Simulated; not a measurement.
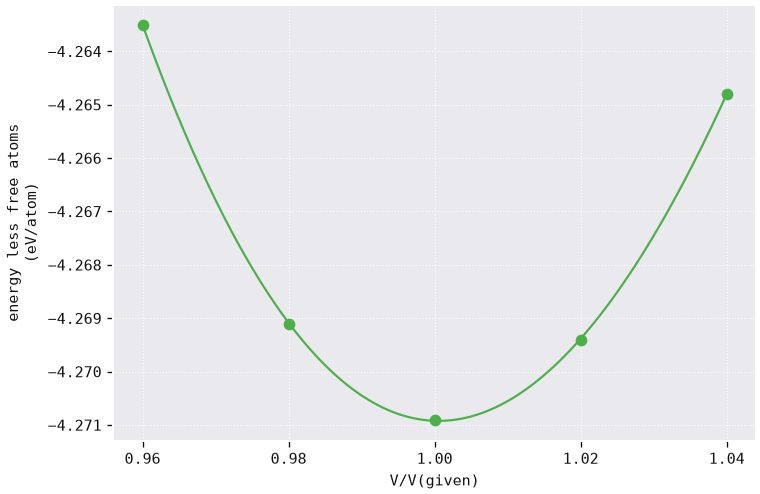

The figure shows the energy less free atoms against V/V(given).

Calculation: periodic Kohn-Sham DFT of a crystal at fixed atoms, scaled to the stated factor times the given cell; pressure positive in compression, energy less spherical unpolarised free atoms. Level: PBE.

**For which of these solids was it computed?**
A. Ge, Pm-3m (No. 221), 19.9 Å³/atom
B. Ta, Fm-3m (No. 225), 18.8 Å³/atom
C. BAs, F-43m (No. 216), 13.9 Å³/atom

A, Ge: energy less free atoms from −4.2709 eV/atom to −4.2635 eV/atom, V0 19.96 Å³/atom, B0 67.5 GPa. The others give: BAs, energy less free atoms from −5.7136 eV/atom to −5.6914 eV/atom, V0 13.9 Å³/atom, B0 132 GPa; Ta, energy less free atoms from −9.5063 eV/atom to −9.4590 eV/atom, V0 18.84 Å³/atom, B0 188 GPa.

For Ta, limits of the calculation: no spin-orbit coupling on heavy atoms.

Time and hardware: 15 timed runs behind this took 6.1 to 51 s of wall time each (median 15 s), on one thread (processor not recorded). The program was a development build.
